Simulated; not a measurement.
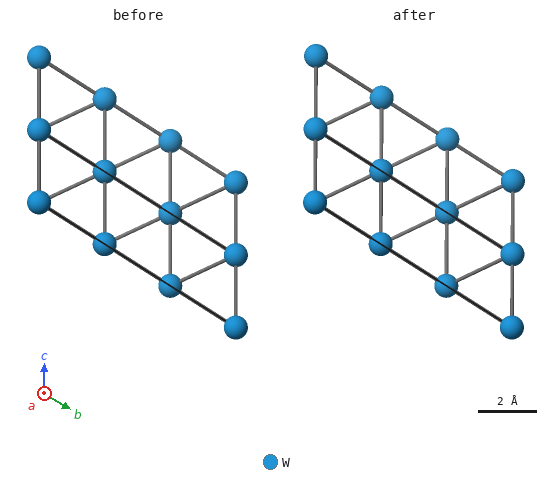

The structure of crystalline W (set up in Fmmm) before (left) and after (right) a relaxation, at one scale.

Style: ball-and-stick. Shown: the cell of the calculation, repeated 1 × 1 × 2 with one cell outlined, along the a axis.

Case: film's bulk on the substrate's plane, third vector and atoms relaxed.

Level of theory: DFT PBE, scalar-relativistic, plane waves, PAW. Set-up: plane-wave cutoff 420 eV; k-point mesh 6 × 5 × 16; occupations gaussian; smearing width 0.1 eV; no spin polarisation; cell relaxed at fixed a, b, gamma; force threshold 0.01 eV/Å; at most 50 steps.

**Summarise the run.**

The atoms keep their places relative to the cell (all moves are under 0.005 Å). The drawn cell changes as follows: a unchanged at 5.761 Å, b unchanged at 8.147 Å, c 2.707 → 2.732 Å (+0.9 %), α 120.1° → 119.8°, β 110.8° → 110.6°; the volume changes by +1.5 %. Among the contacts that change: W–W 2.707 → 2.732 Å, W–W 3.177 → 3.199 Å. The space group, which depends on the tolerance, stays Fmmm (No. 69). After 3 accepted moves (5 points after the start) the energy has fallen by 32.8 meV per cell of the calculation. All forces vanish by symmetry, so only the cell relaxes. The pressure goes from −8.11 to −12.45 GPa. The line search rejected the trial step at point 1 of the run, counted from 0. At 1 point the geometry stayed and the basis and grid were re-selected for the new cell (energy shift of 0.6 meV per cell of the calculation at most each time).

Timing: the PBE cell relaxation behind this (6 atoms in its input) took 57 s (wall time) on 8 threads of Arm Neoverse V1, with a peak memory of 1.2 GiB. The command was `dft run input.yaml --threads 8 --pin off --max-ram 20480MiB --backend cpu --events-out ev --progress --plain --runs-dir out`. The host was shared, and the program was a development build.
